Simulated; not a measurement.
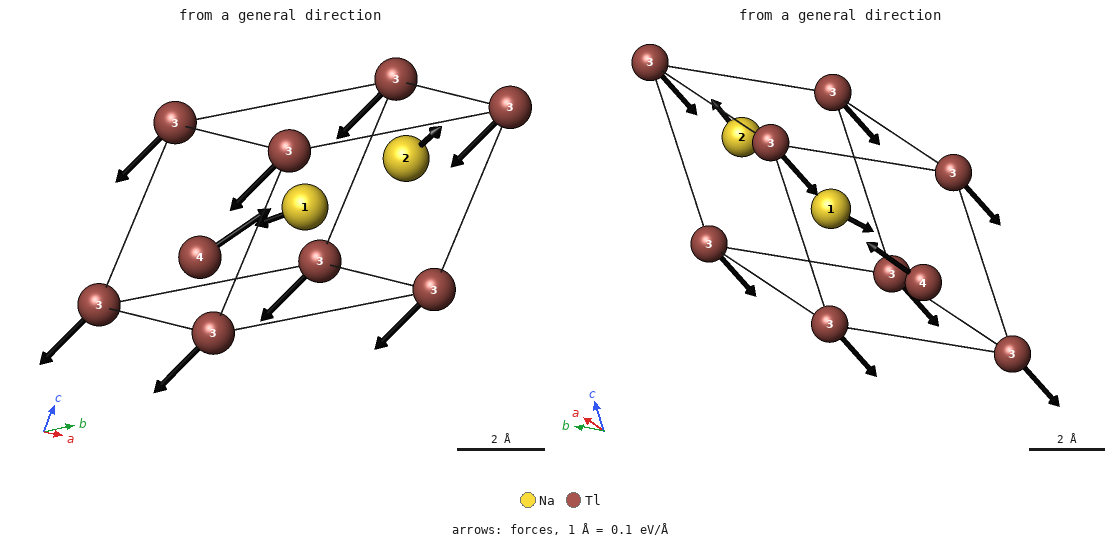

The figure gives a spheres-only picture of the atoms, viewed from two general directions. The cell (the run's own, in a reduced setting) is drawn as a box. The arrows are the computed forces on the atoms.

System: NaTl. Method used: DFT PBEsol, scalar-relativistic, plane waves, PAW. It ran with a 420 eV plane-wave basis, k-points about 0.18 Å⁻¹ apart, Gaussian smearing of 0.1 eV, no spin polarisation.

**Is the structure at rest?**

No. The atoms still feel forces of up to about 0.16 eV/Å, above a usual threshold of 0.01 to 0.03 eV/Å.

**Which atom has the biggest force on it?**

Tl3 and Tl4, about 0.16 eV/Å.

**How large is the mean force on each element?**

Mean magnitudes: about Na 0.082 eV/Å, Tl 0.16 eV/Å.

The cell started as a measured structure from the Crystallography Open Database. The cell was then strained or its atoms displaced on purpose. It went into a calculation with the program.

Run time: the PBEsol single point behind this (4 atoms in its input) needed 71 s on one thread (processor not recorded). The program was a development build.
